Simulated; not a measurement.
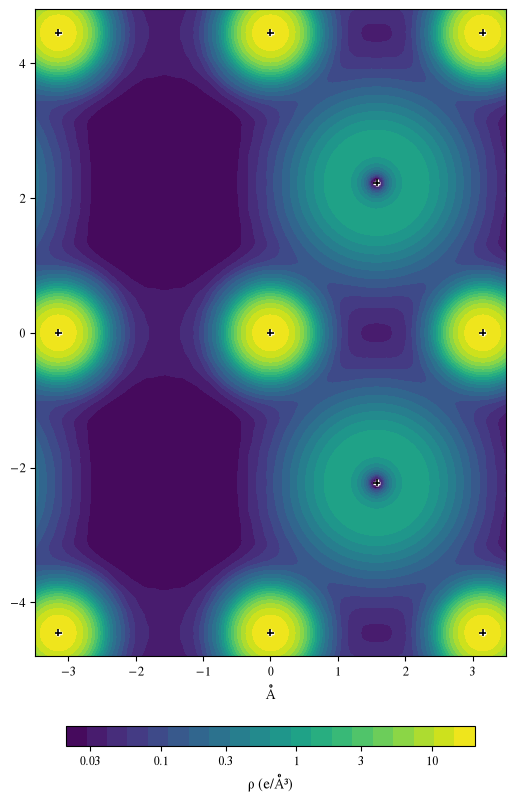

The valence pseudo-density on a plane through atoms (crosses mark nuclei in the plane).

Level of theory: DFT PBEsol, scalar-relativistic, plane waves, PAW.

Candidates:
A. Na2S, a = 6.30 Å, b = 6.30 Å, c = 6.30 Å, α = 90.00°, β = 90.00°, γ = 90.00°. Space group Fm-3m; changed on purpose from its base cell (volume × 0.91); computed pressure about 3 GPa in this cell.
B. CrB2, a = 2.96 Å, b = 2.96 Å, c = 2.88 Å, α = 90.00°, β = 90.00°, γ = 120.00°. Space group P6/mmm; computed pressure about 3 GPa in this cell; spin-polarised.
C. Ga2Pt, a = 5.96 Å, b = 5.96 Å, c = 5.96 Å, α = 90.00°, β = 90.00°, γ = 90.00°. Space group Fm-3m; changed on purpose from its base cell (volume × 1.02, shape and atoms relaxed); computed pressure about −2 GPa in this cell.

> Which candidate gave the map?

Candidate A: Na2S on the (101) plane of the conventional cell, which holds Na and S. Na–S (2.73 Å): ρ at the midpoint is about 0.2 e/Å³.

Cost: 3 timed runs behind this (inputs of 3 atoms) took 1.9 to 81 s of wall time each, on one thread of Arm Neoverse V2. The hosts were shared, so the times are rough. The program was a development build.
